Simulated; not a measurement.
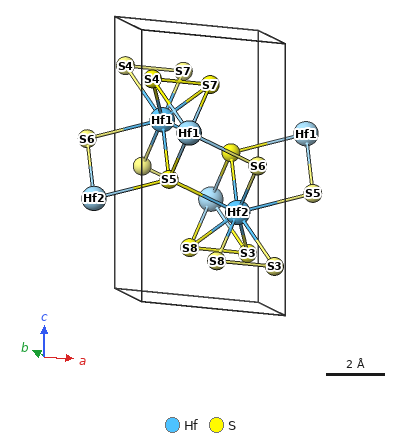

**Figure 1.** The structure as given in the input (ball-and-stick view of the cell of the calculation, seen slightly off an axis; neighbours outside the cell are drawn fainter; atoms are numbered from 1 in the order of the input). Near neighbours in the crystal (not all of them lie inside the picture): Hf has 8 S at 2.61 to 2.76 Å; S has 2 Hf at 2.63 Å and 1 S at 2.10 Å; S has 4 Hf at 2.61 to 2.76 Å.

**HfS₃: geometry relaxation (part 1 of 2)**

The run: geometry relaxation of HfS₃ (P2₁/m, 8 atoms in the cell). Method and program: DFT r2SCAN, scalar-relativistic, plane waves, PAW.

The structure derives from a Materials Project entry. The run did not end well. It belongs to a series of runs on one base structure; here: volume × 1.06, shape and atoms relaxed. Figures and captions count atoms from 1; the log counts them from 0 in places.

**The program's output**
```
Engine: dft, x86_64-unknown-linux-gnu
Pseudopotentials: kind: paw
Pseudopotential: Hf, paw, valence charge 26, recommended cutoff 500 eV (meta_gga), Hf.paw
Pseudopotential: S, paw, valence charge 6, recommended cutoff 500 eV (meta_gga), S.paw
Functional definition: r2SCAN
  parameter k0 = 0.174
  parameter k1 = 0.065
  parameter a1 = 4.9479
  exchange = r2scan_x(k0 = k0, k1 = k1, a1 = a1)
  correlation = r2scan_c
Crystal: 8 atoms, lattice volume = 179.958 Å³
Basis set: ecut = 500 eV, 4593 PW (Γ), exchange–correlation on 160×108×288 points (64 copies of the dense FFT grid, shifted against one another)
Bands: 53, of which v1, the nominal top of the filled ones, is band 44 counted from 1 (43 counted from 0)
Symmetry: 4 space group operations
Space group: P21/m (ITA 11), of the structure as read, at distance tolerance 5.6e-5 Å
k-points: 70 of 192
Non-local potential: Hf, projectors of the file, l = 0: 3, l = 1: 2, l = 2: 2, l = 3: 3
Non-local potential: S, projectors of the file, l = 0: 2, l = 1: 2, l = 2: 2
PAW form: soft (Blöchl's): semilocal exchange-correlation on the pseudo side does not see the compensation charge
PAW frozen core: Hf, regenerated for the run's functional (the file was generated under x = pbe(κ = 0.804, μ = 0.2195149727645171), c = pbe(β = 0.06672455060314922))
PAW frozen core: S, regenerated for the run's functional (the file was generated under x = pbe(κ = 0.804, μ = 0.2195149727645171), c = pbe(β = 0.06672455060314922))
PAW one-centre angular grid: Hf, 974 points (default); XC on 160 Gauss nodes
PAW one-centre angular grid: S, 302 points (default); XC on 160 Gauss nodes
Initial density: superposition of atomic densities (neutral atoms: chi_scale 0, normalization atom), corrected by the library's trained network
Initial wavefunctions: pseudopotential atomic-orbital guess
Functional: x = r2scan, c = r2scan; τ floored in thin density (d = 2e-4 eV/Å³)
SCF iter   1: F=—  HF=-36911.829394 eV  |F-HF|=—  |Δ(HF+E_count)|=         —  Δρ=6.67e-3  dr2=5.82e-2  dr2_τ=1.62e-1  ethr=1.77e-3  ⟨swp⟩=6.2  Hψ=14618  notcnv=0  defer=1
preconditioner: auto → Resta (q_TF=auto, 2.422 Å⁻¹)  ε∞=4.8  [insulator: Δε(μ)=1.501 eV  Ē_g=12.096 eV  σ=0.020 eV  W_gap=1.00  n_scr=44 (ndim 8)  ℏωp=23.5 eV  f_vac=0.107  D(μ)=0.00/eV (n_scr^D=0)  ε∞_Penn≈4.8]
SCF iter   2: F=—  HF=-36911.923986 eV  |F-HF|=—  |Δ(HF+E_count)|=   9.46e-2  Δρ=3.99e-3  dr2=3.01e-2  dr2_τ=2.04e-3  ethr=6.62e-5  ⟨swp⟩=2.6  Hψ=7852  notcnv=0  defer=232
SCF iter   3: F=—  HF=-36911.922507 eV  |F-HF|=—  |Δ(HF+E_count)|=   1.48e-3  Δρ=2.36e-3  dr2=6.63e-3  dr2_τ=6.92e-4  ethr=3.42e-5  ⟨swp⟩=2.8  Hψ=6386  notcnv=0  defer=232
SCF iter   4: F=—  HF=-36911.924942 eV  |F-HF|=—  |Δ(HF+E_count)|=   2.44e-3  Δρ=4.26e-4  dr2=2.36e-4  dr2_τ=1.47e-5  ethr=7.53e-6  ⟨swp⟩=2.0  Hψ=6339  notcnv=0  defer=232
SCF iter   5: F=—  HF=-36911.925071 eV  |F-HF|=—  |Δ(HF+E_count)|=   1.29e-4  Δρ=9.06e-5  dr2=2.41e-5  dr2_τ=2.47e-6  ethr=2.68e-7  ⟨swp⟩=2.0  Hψ=6418  notcnv=0  defer=232
SCF iter   6: F=—  HF=-36911.925172 eV  |F-HF|=—  |Δ(HF+E_count)|=   1.01e-4  Δρ=2.98e-5  dr2=2.05e-6  dr2_τ=1.40e-7  ethr=2.74e-8  ⟨swp⟩=2.0  Hψ=4699  notcnv=0  defer=232
SCF iter   7: F=—  HF=-36911.925173 eV  |F-HF|=—  |Δ(HF+E_count)|=   8.91e-7  Δρ=8.44e-6  dr2=2.45e-7  dr2_τ=1.68e-8  ethr=2.33e-9  ⟨swp⟩=2.9  Hψ=6387  notcnv=0  defer=232
SCF iter   8: F=-36911.925173 eV  HF=-36911.925173 eV  |F-HF|=2.66e-9  |Δ(HF+E_count)|=   2.94e-8  Δρ=2.54e-6  dr2=2.68e-8  dr2_τ=1.63e-9  ethr=1.14e-10  ⟨swp⟩=9.4  Hψ=15372  notcnv=0
SCF 1 converged in 8 iterations: F = -36911.925173 eV  dr2 = 2.68e-8
  greatest PAW one-centre occupation: 0.998 electrons in one spin orbital (limit 2), on the Hf atom at site 1 (counted from 0), in its partial waves of l = 3
relax step   1: F+E_penalty+E_count = -36911.92517311 eV  Δ(F+E_penalty+E_count) = +0.000e0 eV  max|allowed force component| = 3.591e-1 eV/Å  Δτ_max = 0.0000 Å  P = -3.105 GPa  Ω = 179.958 Å³  fix = [volume]  reactions: volume -3.105 GPa  (8 SCF iters, dr2 threshold 1.00e-7 eV, accepted)
Basis set: ecut = 500 eV, 4557 PW (Γ), exchange–correlation on 160×108×288 points (64 copies of the dense FFT grid, shifted against one another)
Initial density: handed on by an earlier stage of this run
Initial wavefunctions: those handed on with the density
iter 1 solved again at ethr=3.28e-4 eV; its pass at ethr=3.10e-3 eV (dr2=2.89e-1 eV) is discarded
SCF iter   1: F=—  HF=-36911.000913 eV  |F-HF|=—  |Δ(HF+E_count)|=         —  Δρ=1.52e-2  dr2=2.99e-1  dr2_τ=2.03e0  ethr=3.28e-4  ⟨swp⟩=1.6  Hψ=17937  notcnv=0
preconditioner: auto → Resta (q_TF=auto, 2.422 Å⁻¹)  ε∞=4.8  [insulator: Δε(μ)=1.455 eV  Ē_g=12.049 eV  σ=0.020 eV  W_gap=1.00  n_scr=44 (ndim 8)  ℏωp=23.5 eV  f_vac=0.154  D(μ)=0.00/eV (n_scr^D=0)  ε∞_Penn≈4.8]
SCF iter   2: F=—  HF=-36911.875236 eV  |F-HF|=—  |Δ(HF+E_count)|=   8.74e-1  Δρ=7.89e-3  dr2=7.30e-2  dr2_τ=4.24e-3  ethr=3.28e-4  ⟨swp⟩=3.3  Hψ=8049  notcnv=0
SCF iter   3: F=—  HF=-36911.872146 eV  |F-HF|=—  |Δ(HF+E_count)|=   3.09e-3  Δρ=2.21e-3  dr2=1.06e-2  dr2_τ=1.19e-3  ethr=8.29e-5  ⟨swp⟩=3.0  Hψ=7129  notcnv=0
SCF iter   4: F=—  HF=-36911.870394 eV  |F-HF|=—  |Δ(HF+E_count)|=   1.75e-3  Δρ=8.39e-4  dr2=1.36e-3  dr2_τ=8.56e-5  ethr=1.20e-5  ⟨swp⟩=2.8  Hψ=7552  notcnv=0  defer=7
SCF iter   5: F=—  HF=-36911.870395 eV  |F-HF|=—  |Δ(HF+E_count)|=   1.77e-6  Δρ=3.68e-4  dr2=3.18e-4  dr2_τ=1.16e-5  ethr=1.55e-6  ⟨swp⟩=2.0  Hψ=6653  notcnv=0  defer=7
SCF iter   6: F=—  HF=-36911.870642 eV  |F-HF|=—  |Δ(HF+E_count)|=   2.46e-4  Δρ=1.14e-4  dr2=4.67e-5  dr2_τ=1.15e-6  ethr=3.62e-7  ⟨swp⟩=2.0  Hψ=5920  notcnv=0  defer=7
SCF iter   7: F=—  HF=-36911.870670 eV  |F-HF|=—  |Δ(HF+E_count)|=   2.79e-5  Δρ=3.65e-5  dr2=7.18e-6  dr2_τ=3.50e-7  ethr=5.30e-8  ⟨swp⟩=2.0  Hψ=6039  notcnv=0  defer=7
SCF iter   8: F=-36911.870673 eV  HF=-36911.870672 eV  |F-HF|=1.63e-7  |Δ(HF+E_count)|=   2.90e-6  Δρ=9.53e-6  dr2=3.85e-7  dr2_τ=7.67e-9  ethr=9.09e-10  ⟨swp⟩=5.1  Hψ=16696  notcnv=0
the search or the solves at the SCF's close seem to have found levels that the self-consistency loop had missed (the run counts 1). By its estimate they hold under 1e-12 electrons; where the run keeps them, the occupations were computed again with them
SCF 2 converged in 8 iterations: F = -36911.870673 eV  dr2 = 3.85e-7
relax step   2: F+E_penalty+E_count = -36911.87067257 eV  Δ(F+E_penalty+E_count) = +5.450e-2 eV  max|allowed force component| = 3.669e-1 eV/Å  Δτ_max = 0.1750 Å  P = +1.494 GPa  Ω = 179.958 Å³  energy of the carried Pulay correction = +6.672e-18 eV  fix = [volume]  (8 SCF iters, dr2 threshold 8.00e-7 eV, rejected (line search))
Basis set: ecut = 500 eV, 4567 PW (Γ), exchange–correlation on 160×108×288 points (64 copies of the dense FFT grid, shifted against one another)
iter 1 solved again at ethr=1.42e-4 eV; its pass at ethr=3.10e-3 eV (dr2=1.25e-1 eV) is discarded
SCF iter   1: F=—  HF=-36911.756637 eV  |F-HF|=—  |Δ(HF+E_count)|=         —  Δρ=9.95e-3  dr2=1.26e-1  dr2_τ=9.40e-1  ethr=1.42e-4  ⟨swp⟩=2.2  Hψ=17062  notcnv=0
preconditioner: auto → Resta (q_TF=auto, 2.422 Å⁻¹)  ε∞=4.8  [insulator: Δε(μ)=1.474 eV  Ē_g=12.026 eV  σ=0.020 eV  W_gap=1.00  n_scr=44 (ndim 8)  ℏωp=23.5 eV  f_vac=0.127  D(μ)=0.00/eV (n_scr^D=0)  ε∞_Penn≈4.8]
SCF iter   2: F=—  HF=-36911.962680 eV  |F-HF|=—  |Δ(HF+E_count)|=   2.06e-1  Δρ=5.26e-3  dr2=2.98e-2  dr2_τ=1.75e-3  ethr=1.42e-4  ⟨swp⟩=3.2  Hψ=8015  notcnv=0
SCF iter   3: F=—  HF=-36911.962954 eV  |F-HF|=—  |Δ(HF+E_count)|=   2.74e-4  Δρ=1.07e-3  dr2=2.39e-3  dr2_τ=2.06e-4  ethr=3.38e-5  ⟨swp⟩=3.1  Hψ=6077  notcnv=0  defer=5
SCF iter   4: F=—  HF=-36911.963297 eV  |F-HF|=—  |Δ(HF+E_count)|=   3.44e-4  Δρ=4.08e-4  dr2=4.26e-4  dr2_τ=6.26e-5  ethr=2.72e-6  ⟨swp⟩=2.1  Hψ=6869  notcnv=0  defer=5
SCF iter   5: F=—  HF=-36911.963229 eV  |F-HF|=—  |Δ(HF+E_count)|=   6.81e-5  Δρ=1.69e-4  dr2=6.32e-5  dr2_τ=4.79e-6  ethr=4.85e-7  ⟨swp⟩=2.0  Hψ=6769  notcnv=0  defer=5
SCF iter   6: F=—  HF=-36911.963239 eV  |F-HF|=—  |Δ(HF+E_count)|=   9.67e-6  Δρ=7.80e-5  dr2=1.47e-5  dr2_τ=4.86e-7  ethr=7.18e-8  ⟨swp⟩=2.0  Hψ=6749  notcnv=0  defer=5
SCF iter   7: F=—  HF=-36911.963249 eV  |F-HF|=—  |Δ(HF+E_count)|=   1.05e-5  Δρ=2.13e-5  dr2=1.62e-6  dr2_τ=6.04e-8  ethr=1.67e-8  ⟨swp⟩=2.0  Hψ=4965  notcnv=0  defer=5
SCF iter   8: F=—  HF=-36911.963345 eV  |F-HF|=—  |Δ(HF+E_count)|=   9.57e-5  Δρ=5.78e-6  dr2=1.17e-7  dr2_τ=7.25e-9  ethr=1.85e-9  ⟨swp⟩=2.0  Hψ=4945  notcnv=0  defer=5
SCF iter   9: F=—  HF=-36911.963345 eV  |F-HF|=—  |Δ(HF+E_count)|=   6.45e-8  Δρ=1.92e-6  dr2=1.41e-8  dr2_τ=8.64e-10  ethr=1.33e-10  ⟨swp⟩=2.0  Hψ=6225  notcnv=0  defer=5
SCF iter  10: F=—  HF=-36911.963345 eV  |F-HF|=—  |Δ(HF+E_count)|=   9.30e-9  Δρ=5.63e-7  dr2=8.93e-10  dr2_τ=4.30e-11  ethr=1.60e-11  ⟨swp⟩=2.0  Hψ=4947  notcnv=0  defer=5
SCF iter  11: F=-36911.963345 eV  HF=-36911.963345 eV  |F-HF|=2.91e-11  |Δ(HF+E_count)|=  6.98e-10  Δρ=1.57e-7  dr2=6.74e-11  dr2_τ=1.10e-11  ethr=1.00e-12  ⟨swp⟩=5.5  Hψ=14441  notcnv=0
the search or the solves at the SCF's close seem to have found levels that the self-consistency loop had missed (the run counts 1). By its estimate they hold under 1e-12 electrons; where the run keeps them, the occupations were computed again with them
SCF 3 converged in 11 iterations: F = -36911.963345 eV  dr2 = 6.74e-11
relax step   3: F+E_penalty+E_count = -36911.96334519 eV  Δ(F+E_penalty+E_count) = -3.817e-2 eV  max|allowed force component| = 4.049e-2 eV/Å  Δτ_max = 0.0693 Å  P = -0.830 GPa  Ω = 179.958 Å³  energy of the carried Pulay correction = -1.001e-17 eV  fix = [volume]  reactions: volume -0.830 GPa  (11 SCF iters, accepted)
Basis set: ecut = 500 eV, 4563 PW (Γ), exchange–correlation on 160×108×288 points (64 copies of the dense FFT grid, shifted against one another)
iter 1 solved again at ethr=1.53e-6 eV; its pass at ethr=3.10e-3 eV (dr2=1.35e-3 eV) is discarded
SCF iter   1: F=—  HF=-36911.959448 eV  |F-HF|=—  |Δ(HF+E_count)|=         —  Δρ=1.00e-3  dr2=1.19e-3  dr2_τ=9.86e-3  ethr=1.53e-6  ⟨swp⟩=2.6  Hψ=16962  notcnv=0
preconditioner: auto → Resta (q_TF=auto, 2.422 Å⁻¹)  ε∞=4.8  [insulator: Δε(μ)=1.478 eV  Ē_g=12.028 eV  σ=0.020 eV  W_gap=1.00  n_scr=44 (ndim 8)  ℏωp=23.5 eV  f_vac=0.131  D(μ)=0.00/eV (n_scr^D=0)  ε∞_Penn≈4.8]
SCF iter   2: F=—  HF=-36911.964065 eV  |F-HF|=—  |Δ(HF+E_count)|=   4.62e-3  Δρ=5.18e-4  dr2=2.42e-4  dr2_τ=2.02e-5  ethr=1.36e-6  ⟨swp⟩=2.0  Hψ=7420  notcnv=0
SCF iter   3: F=—  HF=-36911.964092 eV  |F-HF|=—  |Δ(HF+E_count)|=   2.70e-5  Δρ=1.11e-4  dr2=1.72e-5  dr2_τ=1.82e-6  ethr=2.75e-7  ⟨swp⟩=3.0  Hψ=6652  notcnv=0
SCF iter   4: F=—  HF=-36911.964193 eV  |F-HF|=—  |Δ(HF+E_count)|=   1.01e-4  Δρ=4.40e-5  dr2=3.79e-6  dr2_τ=4.96e-7  ethr=1.95e-8  ⟨swp⟩=2.0  Hψ=6790  notcnv=0
SCF iter   5: F=—  HF=-36911.964191 eV  |F-HF|=—  |Δ(HF+E_count)|=   1.28e-6  Δρ=1.68e-5  dr2=5.99e-7  dr2_τ=3.97e-8  ethr=4.30e-9  ⟨swp⟩=2.0  Hψ=6770  notcnv=0
SCF iter   6: F=-36911.964192 eV  HF=-36911.964192 eV  |F-HF|=3.64e-8  |Δ(HF+E_count)|=   2.67e-7  Δρ=6.83e-6  dr2=9.27e-8  dr2_τ=4.19e-9  ethr=1.16e-10  ⟨swp⟩=6.6  Hψ=15657  notcnv=0
SCF 4 converged in 6 iterations: F = -36911.964192 eV  dr2 = 9.27e-8
relax step   4: F+E_penalty+E_count = -36911.96419155 eV  Δ(F+E_penalty+E_count) = -8.464e-4 eV  max|allowed force component| = 8.008e-3 eV/Å  Δτ_max = 0.0103 Å  P = -0.674 GPa  Ω = 179.958 Å³  energy of the carried Pulay correction = -1.668e-17 eV  fix = [volume]  reactions: volume -0.674 GPa  (6 SCF iters, dr2 threshold 1.02e-7 eV, accepted)
```

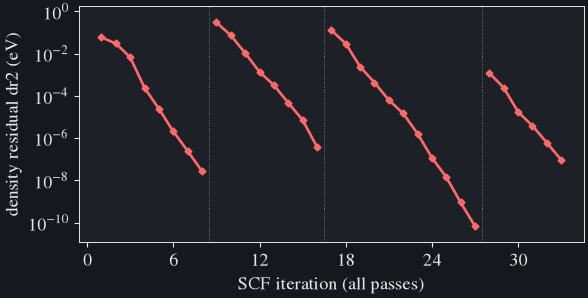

**Figure 2.** Convergence of the self-consistent field: density residual dr2 against the SCF iteration. The dotted lines part the SCF passes of the relaxation: geometry steps, rejected trials and re-solves on a re-selected basis. The passes take 8, 8, 11 and 6 iterations.

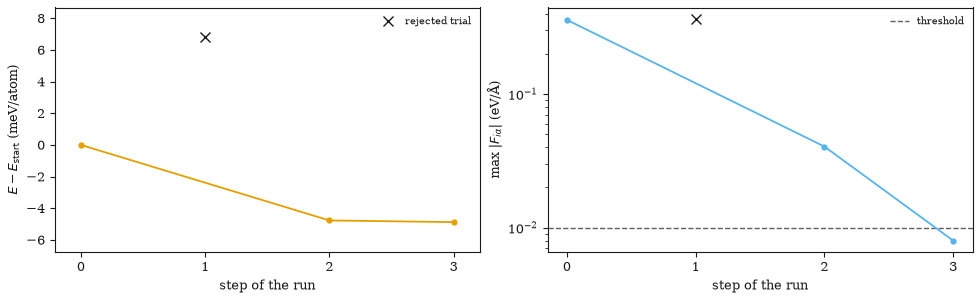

**Figure 3.** Progress of the relaxation, step by step (the first geometry is step 0 here and step 1 in the log).
